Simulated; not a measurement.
**What a change does: geometry relaxation on C**

System: C (Cmme, 4 atoms in the cell).
Method of run 1: DFT LDA, scalar-relativistic, plane waves, PAW, no spin polarisation.

The structure derives from a Materials Project entry. Text and figures count atoms from 1; the logs count them from 0 in places.

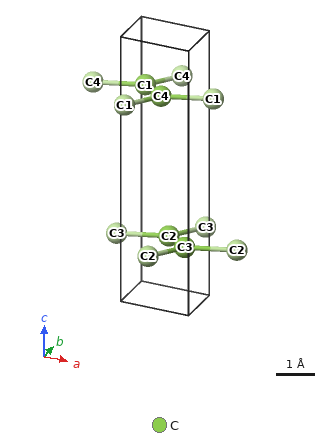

Fig. 1: The input geometry (ball-and-stick view of the cell of the calculation, seen slightly off an axis; neighbours outside the cell are drawn fainter; atoms are numbered from 1 in the order of the input). An atom can appear more than once, as a periodic image. Near neighbours in the periodic cell (some may lie outside the picture): C has 3 C at 1.42 Å.

Input, run 1:
```yaml
crystal:
  lattice:
    - [1.22804797, -2.12706182, 0.0]
    - [1.22804797, 2.12706182, 0.0]
    - [0.0, 0.0, 7.17326776]
  atoms:
    - { symbol: C, position: [0.08337946, 0.91662054, 0.7531376] }
    - { symbol: C, position: [0.58337946, 0.41662054, 0.2468624] }
    - { symbol: C, position: [0.91662054, 0.08337946, 0.2468624] }
    - { symbol: C, position: [0.41662054, 0.58337946, 0.7531376] }
basis:
  ecutwfc: 420
kpoints:
  mp_grid: { grid: [18, 18, 6] }
hamiltonian:
  xc: lda
scf:
  occupations: { method: gaussian, width: 0.1 }
output:
  forces: true
  stress: true
  eigenvalues: true
relax:
  adjacent_minimum: "off"
  f_tol: 0.01
  max_steps: 60
  cell: { stress_tol: 0.05 }
```

Command:
```bash
dft run input.yaml --threads 1 --pin off --max-ram 2560MiB --backend cpu --events-out ev --progress --plain --runs-dir out
```

Hardware: 1 thread of Oxide Virtual Turin-like (Zen 5), 32 GiB of memory available, shared host.

Output, shortened to warnings, some set-up lines, iterations and results (run 1):
```
Basis set: ecut = 420 eV, 713 PW (Γ)
Symmetry: 8 space group operations
k-points: 364 of 1944
Initial density: superposition of atomic densities (neutral atoms: chi_scale 0, normalization atom), corrected by the library's trained network
[...]
SCF iter   1: F=—  HF=-971.912632 eV  |F-HF|=—  |Δ(HF+E_count)|=         —  Δρ=6.14e-3  dr2=4.70e-3  ethr=1.77e-3  ⟨swp⟩=5.2  Hψ=24033  notcnv=0
SCF iter   2: F=—  HF=-971.911878 eV  |F-HF|=—  |Δ(HF+E_count)|=   7.54e-4  Δρ=3.40e-3  dr2=1.58e-3  ethr=2.94e-5  ⟨swp⟩=1.2  Hψ=7440  notcnv=0
SCF iter   3: F=—  HF=-971.911470 eV  |F-HF|=—  |Δ(HF+E_count)|=   4.09e-4  Δρ=1.30e-4  dr2=8.78e-6  ethr=9.87e-6  ⟨swp⟩=2.0  Hψ=6944  notcnv=0
SCF iter   4: F=—  HF=-971.911477 eV  |F-HF|=—  |Δ(HF+E_count)|=   7.68e-6  Δρ=8.89e-5  dr2=1.57e-5  ethr=5.49e-8  ⟨swp⟩=2.5  Hψ=8038  notcnv=0
SCF iter   5: F=—  HF=-971.911473 eV  |F-HF|=—  |Δ(HF+E_count)|=   4.20e-6  Δρ=1.53e-5  dr2=1.10e-7  ethr=5.49e-8  ⟨swp⟩=2.1  Hψ=6062  notcnv=0
[... 82 lines ...]
SCF iter   5: F=-971.927176 eV  HF=-971.927176 eV  |F-HF|=1.93e-12  |Δ(HF+E_count)|=  4.55e-13  Δρ=3.70e-8  dr2=1.88e-12  ethr=1.00e-12  ⟨swp⟩=1.0  Hψ=4368  notcnv=0
SCF iter   6: F=-971.927176 eV  HF=-971.927176 eV  |F-HF|=6.82e-13  |Δ(HF+E_count)|=  2.27e-13  Δρ=1.30e-8  dr2=2.64e-13  ethr=1.00e-12  ⟨swp⟩=1.0  Hψ=4368  notcnv=0
SCF iter   7: F=-971.927176 eV  HF=-971.927176 eV  |F-HF|=9.09e-13  |Δ(HF+E_count)|=  2.27e-13  Δρ=4.58e-9  dr2=3.20e-14  ethr=1.00e-12  ⟨swp⟩=2.0  Hψ=12068  notcnv=0
SCF 11 converged in 7 iterations: F = -971.927176 eV  dr2 = 3.20e-14
relax step  11: F+E_penalty+E_count = -971.92717580 eV  Δ(F+E_penalty+E_count) = +4.181e-4 eV  max|allowed force component| = 7.335e-5 eV/Å  Δτ_max = 0.0000 Å  P = -0.015 GPa …
basis re-selected at this cell: Δ(F+E_penalty+E_count) = +4.181e-4 eV, ΔP = -0.005 GPa vs the last step (what re-selecting the basis moved, of the pressure what is left beyond the Pulay correction that the steps carried, after the strain that the cell walked since its last selection, with what the …
SCF converged after 7 iterations
Free energy (F): -971.927176 eV
Harris-Foulkes:  -971.927176 eV  (|F-HF|=9.09e-13)
Internal energy: -971.926869 eV  (E = F + TS)
E sigma→0 (E₀):  -971.927022 eV
Entropy (-TS):   -0.000307 eV (-0.077 meV/atom)
Fermi energy:    6.830794 eV
--- Per-component energies (eV) ---
  E_band       = -36.709598
  E_kinetic    = 366.136268
  E_local      = -625.123761  (includes V_loc(G=0)·N_el)
  E_nonlocal   = 114.297746
  E_hartree    = 188.048517
  E_xc         = -190.690347
  E_vxc        = -237.106709  (∫ρ·V_xc dr)
  E_paw        = -367.853572  (= ΣΔE_a)
  E_vpaw       = -31.010215  (= ΣTr[D̂ρ^β])
  E_aug_tail   = 0.000039  (compensation charges beyond the density's cutoff)
  E_ewald      = -456.993088
  E_core_change = 0.251330  (= ΣΔE_core)
  E_smearing   = -0.000307  (= −TS)
  E_closure    = 0.000000  (closes the sum)
  Σ components = -971.927176   (vs F -971.927176, Δ=0.00e0)
--- Forces (eV/Å), atoms counted from 1 ---
  atom   1  C      0.00000000    -0.00007335     0.00000308
  atom   2  C      0.00000000    -0.00007335    -0.00000308
  atom   3  C     -0.00000000     0.00007335    -0.00000308
  atom   4  C     -0.00000000     0.00007335     0.00000308
  max |Σ_I F_I| component: 1.11e-16 eV/Å
--- Stress (GPa, compression-positive) ---
       -0.000614      -0.000000      -0.000000
       -0.000000      -0.000909      -0.000000
       -0.000000      -0.000000      -0.042691
  P = ⅓ Tr σ = -0.0147 GPa (-0.147 kbar)
--- Relaxed structure (8 steps of the walk, 7 accepted, 3 SCFs on fresh bases) ---
  F+E_penalty+E_count = -971.92717580 eV   max|allowed force component| = 7.335e-5 eV/Å   (the final SCF, on the basis selected at the relaxed cell)
  cell:  # Å, volume = 34.8638 Å³
    - [1.2227750054148858, -2.1167317804773025, -1.2321044885259005e-33]
    - [1.2227750054148858, 2.1167317804773025, -1.170896264997985e-33]
    - [-7.018198088999973e-33, 1.032087954264702e-34, 6.734926247451069]
  atoms:
    - { symbol: C, position: [0.08330122606726814, 0.9166987739327319, 0.7499989968712517] }
[...]
```

The input of run 2 differs as follows (lines with − go, lines with + come):
```diff
-  ecutwfc: 420
+  ecutwfc: 500
-  xc: lda
+  xc: r2scan
```

What does this change do to the results?

The total energies belong to different methods, so their difference says nothing on which is more stable or more accurate. The volume per atom goes from 8.72 to 9.29 Å³. The functional changes from LDA to r2SCAN. The SCF takes 37 iterations over all geometry steps against 70.

Output, shortened to warnings, some set-up lines, iterations and results (run 2):
```
Basis set: ecut = 500 eV, 957 PW (Γ), exchange–correlation on 72×72×216 points (64 copies of the dense FFT grid, shifted against one another)
Symmetry: 8 space group operations
k-points: 364 of 1944
Initial density: superposition of atomic densities (neutral atoms: chi_scale 0, normalization atom), corrected by the library's trained network
[...]
SCF iter   1: F=—  HF=-1006.592747 eV  |F-HF|=—  |Δ(HF+E_count)|=         —  Δρ=7.46e-3  dr2=5.73e-3  dr2_τ=8.25e-1  ethr=1.77e-3  ⟨swp⟩=5.8  Hψ=24763  notcnv=0
SCF iter   2: F=—  HF=-1006.668788 eV  |F-HF|=—  |Δ(HF+E_count)|=   7.60e-2  Δρ=5.32e-3  dr2=3.12e-3  dr2_τ=1.33e-4  ethr=3.58e-5  ⟨swp⟩=2.0  Hψ=11648  notcnv=0
SCF iter   3: F=—  HF=-1006.668932 eV  |F-HF|=—  |Δ(HF+E_count)|=   1.44e-4  Δρ=1.38e-3  dr2=4.41e-4  dr2_τ=1.35e-4  ethr=1.95e-5  ⟨swp⟩=2.6  Hψ=7433  notcnv=0
SCF iter   4: F=—  HF=-1006.668857 eV  |F-HF|=—  |Δ(HF+E_count)|=   7.52e-5  Δρ=8.29e-4  dr2=1.18e-4  dr2_τ=8.26e-6  ethr=2.76e-6  ⟨swp⟩=1.9  Hψ=6527  notcnv=0
SCF iter   5: F=—  HF=-1006.668845 eV  |F-HF|=—  |Δ(HF+E_count)|=   1.25e-5  Δρ=3.91e-5  dr2=1.63e-6  dr2_τ=4.74e-8  ethr=7.38e-7  ⟨swp⟩=2.5  Hψ=7477  notcnv=0
[... 39 lines ...]
SCF iter   3: F=—  HF=-1006.669354 eV  |F-HF|=—  |Δ(HF+E_count)|=   1.84e-8  Δρ=4.71e-6  dr2=6.14e-9  dr2_τ=3.35e-10  ethr=1.02e-10  ⟨swp⟩=2.8  Hψ=7017  notcnv=0
SCF iter   4: F=—  HF=-1006.669354 eV  |F-HF|=—  |Δ(HF+E_count)|=   1.43e-9  Δρ=8.75e-7  dr2=8.54e-11  dr2_τ=7.17e-12  ethr=3.84e-11  ⟨swp⟩=2.2  Hψ=6111  notcnv=0
SCF iter   5: F=-1006.669354 eV  HF=-1006.669354 eV  |F-HF|=6.82e-13  |Δ(HF+E_count)|=  1.24e-10  Δρ=6.18e-8  dr2=6.24e-13  dr2_τ=1.65e-13  ethr=1.00e-12  ⟨swp⟩=5.2  Hψ=17422 …
SCF 6 converged in 5 iterations: F = -1006.669354 eV  dr2 = 6.24e-13
relax step   6: F+E_penalty+E_count = -1006.66935431 eV  Δ(F+E_penalty+E_count) = +6.803e-5 eV  max|allowed force component| = 5.264e-3 eV/Å  Δτ_max = 0.0000 Å  P = -0.013 …
basis re-selected at this cell: Δ(F+E_penalty+E_count) = +6.803e-5 eV, ΔP = +0.001 GPa vs the last step (what re-selecting the basis moved, of the pressure what is left beyond the Pulay correction that the steps carried, after the strain that the cell walked since its last selection, with what the …
SCF converged after 5 iterations
Free energy (F): -1006.669354 eV
Harris-Foulkes:  -1006.669354 eV  (|F-HF|=6.82e-13)
Internal energy: -1006.668967 eV  (E = F + TS)
E sigma→0 (E₀):  -1006.669161 eV
Entropy (-TS):   -0.000387 eV (-0.097 meV/atom)
Fermi energy:    6.386918 eV
--- Per-component energies (eV) ---
  E_band       = -54.122895
  E_kinetic    = 363.461788
  E_local      = -674.774555  (includes V_loc(G=0)·N_el)
  E_nonlocal   = 107.800341
  E_hartree    = 211.676347
  E_xc         = -188.849213
  E_vxc        = -261.611750  (∫ρ·V_xc dr)
  E_paw        = -403.515749  (= ΣΔE_a)
  E_vpaw       = -27.015116  (= ΣTr[D̂ρ^β])
  E_aug_tail   = 0.000021  (compensation charges beyond the density's cutoff)
  E_vtau       = 14.663686  (kinetic-family band-sum trace: ∫τ·v_τ [+ j·A + Jᵃ·Aᵃ] dr)
  E_ewald      = -422.368851
  E_core_change = -0.099095  (= ΣΔE_core)
  E_smearing   = -0.000387  (= −TS)
  E_closure    = 0.000000  (closes the sum)
  Σ components = -1006.669354   (vs F -1006.669354, Δ=0.00e0)
--- Forces (eV/Å), atoms counted from 1 ---
  atom   1  C      0.00000000    -0.00526392     0.00021428
  atom   2  C      0.00000000    -0.00526392    -0.00021428
  atom   3  C     -0.00000000     0.00526392    -0.00021428
  atom   4  C     -0.00000000     0.00526392     0.00021428
  max |Σ_I F_I| component: 1.11e-16 eV/Å
--- Stress (GPa, compression-positive) ---
        0.008043      -0.000000       0.000000
       -0.000000      -0.018749       0.000000
        0.000000       0.000000      -0.027139
  P = ⅓ Tr σ = -0.0126 GPa (-0.126 kbar)
--- Relaxed structure (5 steps of the walk, 4 accepted, 1 SCFs on fresh bases) ---
  F+E_penalty+E_count = -1006.66935431 eV   max|allowed force component| = 5.264e-3 eV/Å   (the final SCF, on the basis selected at the relaxed cell)
  cell:  # Å, volume = 37.1782 Å³
    - [1.2281352732951103, -2.126507412453827, -1.1219893224174024e-33]
    - [1.2281352732951103, 2.126507412453827, -1.1219893224174024e-33]
    - [-6.553758509580858e-33, 0.0, 7.117789892084217]
  atoms:
[...]
```

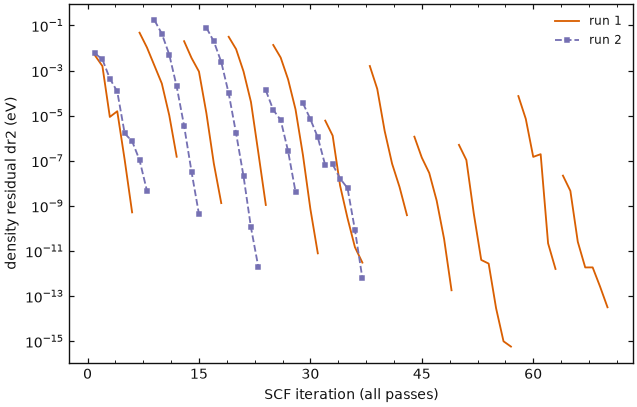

Fig. 2: Convergence of the two runs: density residual dr2 against the SCF iteration. A break in a curve parts two SCF passes. Run 1 takes 70 iterations in all, and run 2 takes 37.

The two runs side by side:

| quantity | run 1 | run 2 |
| --- | --- | --- |
| outcome | converged | converged |
| free energy per atom (eV) | −242.9818 | −251.6673 |
| gap on the mesh (eV) | 0.00 | 0.00 |
| pressure (GPa) | −0.01 | −0.01 |
| volume per atom (Å³) | 8.72 | 9.29 |
| largest force (eV/Å) | 0.000 | 0.005 |
| SCF iterations | 70 | 37 |
| irreducible k-points | 364 | 364 |
| wall time (shared host) | 88 s | 80 s |
